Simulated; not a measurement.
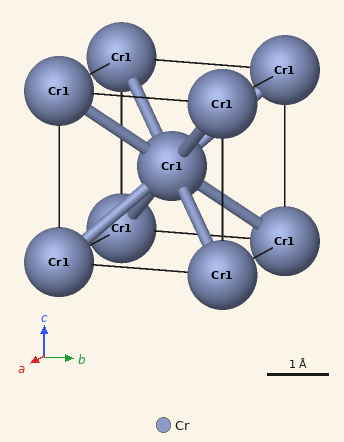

Figure 1. The input geometry of run A (ball-and-stick view of the cell 2 times as large as that of the calculation, set on its symmetry axes, seen slightly off an axis; atoms are numbered from 1 in the order of the input). Near neighbours in the crystal (not all of them lie inside the picture): Cr has 8 Cr at 2.52 Å.

**Two runs on Cr**

System: Cr (Im-3m, 1 atom in the cell).
Method of run A: Kohn-Sham DFT of a periodic cell, PBEsol, all-electron LAPW, scalar-relativistic, spin-polarised.

The structure derives from a Materials Project entry. Text and figures count atoms from 1; the logs count them from 0 in places.

Input file, run A:
```yaml
crystal:
  lattice:
    - [-1.4541462833, 1.4541462833, 1.4541462833]
    - [1.4541462833, -1.4541462833, 1.4541462833]
    - [1.4541462833, 1.4541462833, -1.4541462833]
  atoms:
    - { symbol: Cr, position: [0.0, 0.0, 0.0], spin: 3.0 }
kpoints:
  mp_grid: { grid: [12, 12, 12] }
scf:
  occupations: { method: fermi_dirac, width: 0.05 }
hamiltonian:
  xc: pbesol
  pseudopotentials: { kind: all_electron, lapw: { basis_error: 0.0005 } }
magnetization:
  spin_polarized: true
output:
  forces: true
  stress: true
  eigenvalues: true
```

Command:
```bash
dft run input.yaml --threads 2 --pin off --max-ram 6144MiB --backend cpu --events-out ev --progress --plain --runs-dir out
```

Hardware: 2 threads of Arm Neoverse V2, 112 GiB of memory available, shared host.

Output, shortened to warnings, some set-up lines, iterations and results (run A):
```
WARN: the starting moments were not kept: the SCF closed with an absolute magnetisation of 1.5e-7 μB, where they sum to 3 μB in size (1 site). That is at most 0.1 of that sum. Measured as dr2_m measures the in/out step, that magnetisation stands 1.9e-15 eV from none, at or under the dr2_threshold of 1.0e-7 eV: it is no larger than a step whose dr2_m would equal this threshold. The system may hold …
Basis set: ecut = 316.2693699523047 eV, 141 PW (Γ), exchange–correlation at level 2
Symmetry: 48 space group operations
k-points: 72 of 1728
Initial density: superposition of atomic densities (chi_scale 0.1, normalization cell)
[...]
SCF iter   1: F=—  HF=-28567.367963 eV  |F-HF|=—  |Δ(HF+E_count)|=         —  Δρ=1.40e-1 (↑1.40e-1 ↓1.15e-1)  dr2=2.32e-1  dr2_m=1.74e0  M=0.250 μB ∫|m|=0.251 μB  β_m=0.30  …
SCF iter   2: F=—  HF=-28567.061395 eV  |F-HF|=—  |Δ(HF+E_count)|=   3.07e-1  Δρ=9.55e-2 (↑9.55e-2 ↓8.44e-2)  dr2=4.45e-2  dr2_m=8.95e-1  M=0.196 μB ∫|m|=0.197 μB  β_m=0.60  …
SCF iter   3: F=—  HF=-28567.448117 eV  |F-HF|=—  |Δ(HF+E_count)|=   3.87e-1  Δρ=2.26e-2 (↑2.26e-2 ↓1.49e-2)  dr2=5.11e-2  dr2_m=1.95e-2  M=0.036 μB ∫|m|=0.037 μB  β_m=0.52  …
SCF iter   4: F=—  HF=-28567.175907 eV  |F-HF|=—  |Δ(HF+E_count)|=         —  Δρ=1.69e-3 (↑1.53e-3 ↓1.69e-3)  dr2=4.97e-5  dr2_m=2.74e-4  M=0.009 μB ∫|m|=0.011 μB  β_m=0.72  …
SCF iter   5: F=—  HF=-28567.176276 eV  |F-HF|=—  |Δ(HF+E_count)|=   3.69e-4  Δρ=3.36e-4 (↑3.07e-4 ↓3.36e-4)  dr2=1.51e-6  dr2_m=1.09e-5  M=0.003 μB ∫|m|=0.004 μB  β_m=0.85  …
SCF iter   6: F=—  HF=-28567.176328 eV  |F-HF|=—  |Δ(HF+E_count)|=   5.15e-5  Δρ=6.44e-5 (↑5.62e-5 ↓6.44e-5)  dr2=2.20e-8  dr2_m=4.01e-7  M=0.000 μB ∫|m|=0.001 μB  β_m=0.92  …
SCF iter   7: F=—  HF=-28567.176330 eV  |F-HF|=—  |Δ(HF+E_count)|=   1.86e-6  Δρ=6.76e-6 (↑6.76e-6 ↓5.24e-6)  dr2=2.05e-10  dr2_m=3.98e-9  M=0.000 μB ∫|m|=0.000 μB  β_m=0.96  …
SCF iter   8: F=—  HF=-28567.176330 eV  |F-HF|=—  |Δ(HF+E_count)|=   2.40e-8  Δρ=6.75e-7 (↑6.22e-7 ↓6.75e-7)  dr2=8.50e-13  dr2_m=4.70e-11  M=0.000 μB ∫|m|=0.000 μB  β_m=0.98 …
SCF iter   9: F=—  HF=-28567.176330 eV  |F-HF|=—  |Δ(HF+E_count)|=  2.15e-10  Δρ=5.92e-8 (↑5.92e-8 ↓5.79e-8)  dr2=1.14e-14  dr2_m=3.79e-13  M=0.000 μB ∫|m|=0.000 μB  β_m=0.99 …
SCF iter  10: F=-28567.176330 eV  HF=-28567.176330 eV  |F-HF|=1.09e-11  |Δ(HF+E_count)|=  3.64e-12  Δρ=1.41e-8 (↑1.10e-8 ↓1.41e-8)  dr2=4.93e-15  dr2_m=1.57e-14  M=0.000 μB …
SCF 1 converged in 10 iterations: F = -28567.176330 eV  dr2 = 4.93e-15
WARN: the starting moments were not kept: the SCF closed with an absolute magnetisation of 1.5e-7 μB, where they sum to 3 μB in size (1 site). That is at most 0.1 of that sum. Measured as dr2_m measures the in/out step, that magnetisation stands 1.9e-15 eV from none, at or under the dr2_threshold …
SCF converged after 10 iterations
Magnetization: 0.0000 μB (7.0000 up, 7.0000 down)
Absolute magnetization: 0.0000 μB (∫|ρ↑−ρ↓|)
Spin contamination: 0.0000 ħ² per cell (⟨S²⟩ above its minimum at these occupations)
Per-site moments (μB) at R_I (Å): [(-1.5518791585122926e-8, 1.2593276033910725)]
Free energy (F): -28567.176330 eV
Harris-Foulkes:  -28567.176330 eV  (|F-HF|=1.09e-11)
Internal energy: -28567.170885 eV  (E = F + TS)
E sigma→0 (E₀):  -28567.173608 eV
Entropy (-TS):   -0.005445 eV (-5.445 meV/atom)
Fermi energy:    18.386114 eV
--- Per-component energies (eV) ---
  E_band       = -156.599183
  E_kinetic    = 28891.174256
  E_xc         = -1297.768981
  E_electrostatic = -56160.576160  (all electrons and nuclei)
  E_smearing   = -0.005445  (= −TS)
  E_closure    = 0.000000  (closes the sum)
  E_atoms      = -28556.990232  (free atoms, spherical and without spin; not in F)
  Σ components = -28567.176330   (vs F -28567.176330, Δ=0.00e0)
[...]
```

The input of run B differs as follows (lines with − go, lines with + come):
```diff
-    - [-1.4541462833, 1.4541462833, 1.4541462833]
-    - [1.4541462833, -1.4541462833, 1.4541462833]
-    - [1.4541462833, 1.4541462833, -1.4541462833]
+    - [-1.4643870875, 1.4643870875, 1.4643870875]
+    - [1.4643870875, -1.4643870875, 1.4643870875]
+    - [1.4643870875, 1.4643870875, -1.4643870875]
```

What does this change do to the results?

With the same functional and potentials, run B lies 40.2 meV per atom higher. The pressure goes from −22.81 to −26.38 GPa. The volume per atom goes from 12.30 to 12.56 Å³. The cell is scaled evenly with the atoms at fixed fractional positions, so −ΔP/Δ ln V estimates the bulk modulus midway between the two volumes: about 170 GPa. The SCF takes 11 iterations against 10.

Output, shortened to warnings, some set-up lines, iterations and results (run B):
```
WARN: the starting moments were not kept: the SCF closed with an absolute magnetisation of 1.3e-7 μB, where they sum to 3 μB in size (1 site). That is at most 0.1 of that sum. Measured as dr2_m measures the in/out step, that magnetisation stands 1.5e-15 eV from none, at or under the dr2_threshold of 1.0e-7 eV: it is no larger than a step whose dr2_m would equal this threshold. The system may hold …
Basis set: ecut = 311.66600423206893 eV, 141 PW (Γ), exchange–correlation at level 2
Symmetry: 48 space group operations
k-points: 72 of 1728
Initial density: superposition of atomic densities (chi_scale 0.1, normalization cell)
[...]
SCF iter   1: F=—  HF=-28567.331648 eV  |F-HF|=—  |Δ(HF+E_count)|=         —  Δρ=1.37e-1 (↑1.37e-1 ↓1.12e-1)  dr2=2.31e-1  dr2_m=1.71e0  M=0.255 μB ∫|m|=0.256 μB  β_m=0.30  …
SCF iter   2: F=—  HF=-28567.014063 eV  |F-HF|=—  |Δ(HF+E_count)|=         —  Δρ=9.32e-2 (↑9.32e-2 ↓8.24e-2)  dr2=4.30e-2  dr2_m=8.70e-1  M=0.206 μB ∫|m|=0.206 μB  β_m=0.30  …
SCF iter   3: F=—  HF=-28567.081623 eV  |F-HF|=—  |Δ(HF+E_count)|=   6.76e-2  Δρ=6.72e-2 (↑6.72e-2 ↓6.09e-2)  dr2=1.53e-2  dr2_m=4.66e-1  M=0.140 μB ∫|m|=0.141 μB  β_m=0.65  …
SCF iter   4: F=—  HF=-28567.175449 eV  |F-HF|=—  |Δ(HF+E_count)|=   9.38e-2  Δρ=5.25e-3 (↑3.82e-3 ↓5.25e-3)  dr2=5.69e-3  dr2_m=6.82e-5  M=0.007 μB ∫|m|=0.008 μB  β_m=0.51  …
SCF iter   5: F=—  HF=-28567.136186 eV  |F-HF|=—  |Δ(HF+E_count)|=         —  Δρ=8.08e-4 (↑8.08e-4 ↓4.67e-4)  dr2=1.49e-5  dr2_m=4.47e-5  M=0.005 μB ∫|m|=0.007 μB  β_m=0.60  …
SCF iter   6: F=—  HF=-28567.135991 eV  |F-HF|=—  |Δ(HF+E_count)|=   1.96e-4  Δρ=3.88e-4 (↑3.32e-4 ↓3.88e-4)  dr2=1.16e-6  dr2_m=1.42e-5  M=0.003 μB ∫|m|=0.004 μB  β_m=0.80  …
SCF iter   7: F=—  HF=-28567.136091 eV  |F-HF|=—  |Δ(HF+E_count)|=   9.98e-5  Δρ=6.39e-5 (↑5.20e-5 ↓6.39e-5)  dr2=3.58e-8  dr2_m=3.77e-7  M=0.000 μB ∫|m|=0.001 μB  β_m=0.88  …
SCF iter   8: F=—  HF=-28567.136093 eV  |F-HF|=—  |Δ(HF+E_count)|=   2.15e-6  Δρ=7.08e-6 (↑7.08e-6 ↓6.34e-6)  dr2=2.48e-10  dr2_m=5.03e-9  M=0.000 μB ∫|m|=0.000 μB  β_m=0.94  …
SCF iter   9: F=—  HF=-28567.136093 eV  |F-HF|=—  |Δ(HF+E_count)|=   3.30e-8  Δρ=5.19e-7 (↑5.19e-7 ↓4.84e-7)  dr2=5.24e-11  dr2_m=9.85e-12  M=0.000 μB ∫|m|=0.000 μB  β_m=0.97 …
SCF iter  10: F=—  HF=-28567.136093 eV  |F-HF|=—  |Δ(HF+E_count)|=  2.91e-10  Δρ=1.18e-7 (↑1.18e-7 ↓4.52e-8)  dr2=7.22e-13  dr2_m=5.52e-13  M=-0.000 μB ∫|m|=0.000 μB  …
SCF iter  11: F=-28567.136093 eV  HF=-28567.136093 eV  |F-HF|=2.55e-11  |Δ(HF+E_count)|=  7.28e-11  Δρ=4.24e-8 (↑3.83e-8 ↓4.24e-8)  dr2=4.11e-13  dr2_m=1.76e-14  M=0.000 μB …
SCF 1 converged in 11 iterations: F = -28567.136093 eV  dr2 = 4.11e-13
WARN: the starting moments were not kept: the SCF closed with an absolute magnetisation of 1.3e-7 μB, where they sum to 3 μB in size (1 site). That is at most 0.1 of that sum. Measured as dr2_m measures the in/out step, that magnetisation stands 1.5e-15 eV from none, at or under the dr2_threshold …
SCF converged after 11 iterations
Magnetization: 0.0000 μB (7.0000 up, 7.0000 down)
Absolute magnetization: 0.0000 μB (∫|ρ↑−ρ↓|)
Spin contamination: 0.0000 ħ² per cell (⟨S²⟩ above its minimum at these occupations)
Per-site moments (μB) at R_I (Å): [(1.7497626458862214e-8, 1.268196399851301)]
Free energy (F): -28567.136093 eV
Harris-Foulkes:  -28567.136093 eV  (|F-HF|=2.55e-11)
Internal energy: -28567.130335 eV  (E = F + TS)
E sigma→0 (E₀):  -28567.133214 eV
Entropy (-TS):   -0.005758 eV (-5.758 meV/atom)
Fermi energy:    17.925491 eV
--- Per-component energies (eV) ---
  E_band       = -162.734993
  E_kinetic    = 28890.200333
  E_xc         = -1297.495532
  E_electrostatic = -56159.835136  (all electrons and nuclei)
  E_smearing   = -0.005758  (= −TS)
  E_closure    = 0.000000  (closes the sum)
  E_atoms      = -28556.990232  (free atoms, spherical and without spin; not in F)
  Σ components = -28567.136093   (vs F -28567.136093, Δ=0.00e0)
[...]
```

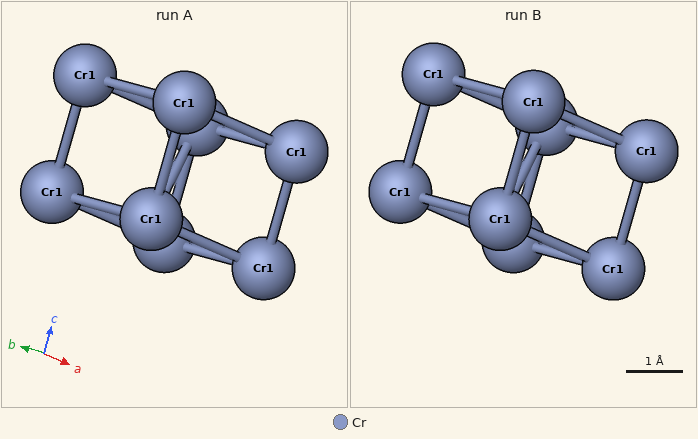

Figure 2. The two input geometries at one scale (ball-and-stick view of the cell of the calculation, seen at an oblique angle). The atoms keep their places relative to the cell (all moves are under 0.005 Å). Cell: a = b = c 2.519 → 2.536 Å (+0.7 %). Volume +2.1 %. Among the contacts that change: Cr1–Cr1 2.519 → 2.536 Å.

The two runs side by side:

| quantity | run A | run B |
| --- | --- | --- |
| outcome | converged | converged |
| free energy per atom (eV) | −28567.1763 | −28567.1361 |
| energy per atom, smearing taken to zero (eV) | −28567.1736 | −28567.1332 |
| gap on the mesh (eV) | 0.00 | 0.00 |
| net moment of the cell (μB) | 0.00 | 0.00 |
| absolute moment of the cell (μB) | 0.00 | 0.00 |
| pressure (GPa) | −22.81 | −26.38 |
| volume per atom (Å³) | 12.30 | 12.56 |
| largest force (eV/Å) | 0.000 | 0.000 |
| SCF iterations | 10 | 11 |
| irreducible k-points | 72 | 72 |
| plane waves at Γ | 141 | 141 |
| wall time (shared host) | 7.5 s | 9.1 s |

For both runs: Warnings: starting moments were lost or changed. For run A: The cell is under a tension of 23 GPa at this level, so it is not at its volume of zero pressure. For run B: The cell is under a tension of 26 GPa at this level, so it is not at its volume of zero pressure.
